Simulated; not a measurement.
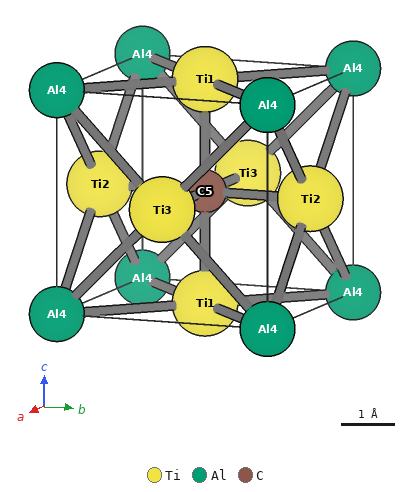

**Figure 1.** The structure (ball-and-stick view of the cell of the calculation, seen slightly off an axis; atoms are numbered from 1 in the order of the input).

# Two runs on Ti₃AlC

System: Ti₃AlC (Pm-3m, 5 atoms in the cell).
Method of the first run: DFT PBE, scalar-relativistic, plane waves, PAW, no spin polarisation.

The structure comes from a database or a generator, so it may or may not be a known phase. Text and figures count atoms from 1; the logs count them from 0 in places.

**Input, the first run**
```yaml
crystal:
  lattice:
    - [4.3137201045, 0.0, 0.0]
    - [0.0, 4.3137201045, 0.0]
    - [0.0, 0.0, 4.3137201045]
  atoms:
    - { symbol: Ti, position: [0.5, 0.5, 0.0] }
    - { symbol: Ti, position: [0.5, 0.0, 0.5] }
    - { symbol: Ti, position: [0.0, 0.5, 0.5] }
    - { symbol: Al, position: [0.0, 0.0, 0.0] }
    - { symbol: C, position: [0.5, 0.5, 0.5] }
basis:
  ecutwfc: 420
kpoints:
  mp_grid: { grid: [10, 10, 10] }
hamiltonian:
  xc: pbe
scf:
  occupations: { method: gaussian, width: 0.1 }
output:
  forces: true
  stress: true
  eigenvalues: true
```

Command:
```bash
dft run input.yaml --threads 1 --pin off --max-ram 2560MiB --backend cpu --events-out ev --progress --plain --runs-dir out
```

Hardware: 1 thread of Arm Neoverse V2, 240 GiB of memory available, shared host.

**Output, shortened to warnings, some set-up lines, iterations and results (the first run)**
```
Basis set: ecut = 420 eV, 1551 PW (Γ), exchange–correlation on 60×60×60 points (8 copies of the dense FFT grid, shifted against one another)
Symmetry: 48 space group operations
k-points: 56 of 1000
Initial density: superposition of atomic densities (neutral atoms: chi_scale 0, normalization atom), corrected by the library's trained network
[...]
SCF iter   1: F=—  HF=-8290.184138 eV  |F-HF|=—  |Δ(HF+E_count)|=         —  Δρ=5.28e-3  dr2=2.99e-2  ethr=1.77e-3  ⟨swp⟩=4.7  Hψ=6246  notcnv=0
SCF iter   2: F=—  HF=-8290.178012 eV  |F-HF|=—  |Δ(HF+E_count)|=   6.13e-3  Δρ=1.87e-3  dr2=3.37e-3  ethr=6.95e-5  ⟨swp⟩=2.1  Hψ=2316  notcnv=0
SCF iter   3: F=—  HF=-8290.177390 eV  |F-HF|=—  |Δ(HF+E_count)|=   6.23e-4  Δρ=7.03e-4  dr2=5.55e-4  ethr=7.83e-6  ⟨swp⟩=2.1  Hψ=1704  notcnv=0  defer=2
SCF iter   4: F=—  HF=-8290.177297 eV  |F-HF|=—  |Δ(HF+E_count)|=   9.28e-5  Δρ=2.03e-4  dr2=4.75e-5  ethr=1.29e-6  ⟨swp⟩=2.0  Hψ=1746  notcnv=0  defer=2
SCF iter   5: F=—  HF=-8290.177199 eV  |F-HF|=—  |Δ(HF+E_count)|=   9.76e-5  Δρ=4.33e-5  dr2=1.25e-6  ethr=1.10e-7  ⟨swp⟩=2.0  Hψ=1965  notcnv=0  defer=2
SCF iter   6: F=-8290.177199 eV  HF=-8290.177199 eV  |F-HF|=1.77e-8  |Δ(HF+E_count)|=   1.78e-8  Δρ=7.43e-6  dr2=4.67e-8  ethr=2.33e-10  ⟨swp⟩=4.9  Hψ=6063  notcnv=0
SCF 1 converged in 6 iterations: F = -8290.177199 eV  dr2 = 4.67e-8
SCF converged after 6 iterations
Free energy (F): -8290.177199 eV
Harris-Foulkes:  -8290.177199 eV  (|F-HF|=1.77e-8)
Internal energy: -8290.160707 eV  (E = F + TS)
E sigma→0 (E₀):  -8290.168953 eV
Entropy (-TS):   -0.016492 eV (-3.298 meV/atom)
Fermi energy:    10.992348 eV
--- Per-component energies (eV) ---
  E_band       = -536.575537
  E_kinetic    = 919.684846
  E_local      = -3237.657735  (includes V_loc(G=0)·N_el)
  E_nonlocal   = 58.715754
  E_hartree    = 1347.155406
  E_xc         = -378.353691
  E_vxc        = -451.950343  (∫ρ·V_xc dr)
  E_paw        = -3707.261885  (= ΣΔE_a)
  E_vpaw       = -519.684824  (= ΣTr[D̂ρ^β])
  E_aug_tail   = 0.000430  (compensation charges beyond the density's cutoff)
  E_ewald      = -3292.443831
  E_smearing   = -0.016492  (= −TS)
  E_closure    = 0.000000  (closes the sum)
  Σ components = -8290.177199   (vs F -8290.177199, Δ=0.00e0)
--- Forces (eV/Å), atoms counted from 1 ---
  atom   1  Ti    -0.00000000    -0.00000000     0.00000000
  atom   2  Ti     0.00000000    -0.00000000     0.00000000
  atom   3  Ti     0.00000000     0.00000000     0.00000000
  atom   4  Al    -0.00000000     0.00000000    -0.00000000
  atom   5  C      0.00000000     0.00000000     0.00000000
  max |Σ_I F_I| component: 5.88e-29 eV/Å
--- Stress (GPa, compression-positive) ---
      -12.010472       0.000000       0.000000
       -0.000000     -12.010472       0.000000
        0.000000       0.000000     -12.010472
  P = ⅓ Tr σ = -12.0105 GPa (-120.105 kbar)
```

The input of the second run differs as follows (lines with − go, lines with + come):
```diff
-  mp_grid: { grid: [10, 10, 10] }
+  mp_grid: { grid: [8, 8, 8], shift: [0.5, 0.5, 0.5] }
```

How does the second run compare with the first run?

The free energy of the second run is 0.20 meV per atom higher, which measures how much it depends on this numerical setting. The number of SCF iterations is the same. The irreducible k-points go from 56 to 20. On the same kind of shared host the second run took about 0.41 times as long.

**Output, shortened to warnings, some set-up lines, iterations and results (the second run)**
```
Basis set: ecut = 420 eV, 1551 PW (Γ), exchange–correlation on 60×60×60 points (8 copies of the dense FFT grid, shifted against one another)
Symmetry: 48 space group operations
k-points: 20 of 512
Initial density: superposition of atomic densities (neutral atoms: chi_scale 0, normalization atom), corrected by the library's trained network
[...]
SCF iter   1: F=—  HF=-8290.183239 eV  |F-HF|=—  |Δ(HF+E_count)|=         —  Δρ=5.28e-3  dr2=2.97e-2  ethr=1.77e-3  ⟨swp⟩=4.5  Hψ=2216  notcnv=0
SCF iter   2: F=—  HF=-8290.177002 eV  |F-HF|=—  |Δ(HF+E_count)|=   6.24e-3  Δρ=1.86e-3  dr2=3.26e-3  ethr=6.91e-5  ⟨swp⟩=2.0  Hψ=830  notcnv=0
SCF iter   3: F=—  HF=-8290.176402 eV  |F-HF|=—  |Δ(HF+E_count)|=   6.00e-4  Δρ=7.00e-4  dr2=5.44e-4  ethr=7.58e-6  ⟨swp⟩=2.1  Hψ=620  notcnv=0  defer=1
SCF iter   4: F=—  HF=-8290.176316 eV  |F-HF|=—  |Δ(HF+E_count)|=   8.65e-5  Δρ=2.05e-4  dr2=4.56e-5  ethr=1.26e-6  ⟨swp⟩=2.0  Hψ=636  notcnv=0  defer=1
SCF iter   5: F=—  HF=-8290.176214 eV  |F-HF|=—  |Δ(HF+E_count)|=   1.01e-4  Δρ=4.21e-5  dr2=1.26e-6  ethr=1.06e-7  ⟨swp⟩=2.0  Hψ=709  notcnv=0  defer=1
SCF iter   6: F=-8290.176214 eV  HF=-8290.176214 eV  |F-HF|=2.94e-8  |Δ(HF+E_count)|=   3.24e-9  Δρ=7.82e-6  dr2=5.68e-8  ethr=2.33e-10  ⟨swp⟩=5.4  Hψ=2169  notcnv=0
SCF 1 converged in 6 iterations: F = -8290.176214 eV  dr2 = 5.68e-8
SCF converged after 6 iterations
Free energy (F): -8290.176214 eV
Harris-Foulkes:  -8290.176214 eV  (|F-HF|=2.94e-8)
Internal energy: -8290.157483 eV  (E = F + TS)
E sigma→0 (E₀):  -8290.166849 eV
Entropy (-TS):   -0.018731 eV (-3.746 meV/atom)
Fermi energy:    10.994760 eV
--- Per-component energies (eV) ---
  E_band       = -536.548803
  E_kinetic    = 919.689628
  E_local      = -3237.687875  (includes V_loc(G=0)·N_el)
  E_nonlocal   = 58.720463
  E_hartree    = 1347.181736
  E_xc         = -378.353778
  E_vxc        = -451.950476  (∫ρ·V_xc dr)
  E_paw        = -3707.264257  (= ΣΔE_a)
  E_vpaw       = -519.687708  (= ΣTr[D̂ρ^β])
  E_aug_tail   = 0.000430  (compensation charges beyond the density's cutoff)
  E_ewald      = -3292.443831
  E_smearing   = -0.018731  (= −TS)
  E_closure    = -0.000000  (closes the sum)
  Σ components = -8290.176214   (vs F -8290.176214, Δ=0.00e0)
--- Forces (eV/Å), atoms counted from 1 ---
  atom   1  Ti    -0.00000000     0.00000000     0.00000000
  atom   2  Ti    -0.00000000    -0.00000000    -0.00000000
  atom   3  Ti     0.00000000     0.00000000     0.00000000
  atom   4  Al    -0.00000000     0.00000000    -0.00000000
  atom   5  C      0.00000000    -0.00000000    -0.00000000
  max |Σ_I F_I| component: 2.89e-29 eV/Å
--- Stress (GPa, compression-positive) ---
      -12.000610      -0.000000       0.000000
        0.000000     -12.000610       0.000000
        0.000000       0.000000     -12.000610
  P = ⅓ Tr σ = -12.0006 GPa (-120.006 kbar)
```

**The two runs side by side**

| quantity | the first run | the second run |
| --- | --- | --- |
| outcome | converged | converged |
| free energy per atom (eV) | −1658.0354 | −1658.0352 |
| energy per atom, smearing taken to zero (eV) | −1658.0338 | −1658.0334 |
| gap on the mesh (eV) | 0.00 | 0.00 |
| pressure (GPa) | −12.01 | −12.00 |
| largest force (eV/Å) | 0.000 | 0.000 |
| SCF iterations | 6 | 6 |
| irreducible k-points | 56 | 20 |
| plane waves at Γ | 1551 | 1551 |
| wall time (shared host) | 6 s | 2.4 s |

For the first run: The cell is under a tension of 12.0 GPa at this level, so it is not at its volume of zero pressure. For the second run: These settings are looser than, or depart from, a standard set-up, so the numbers are not reference values for this system.
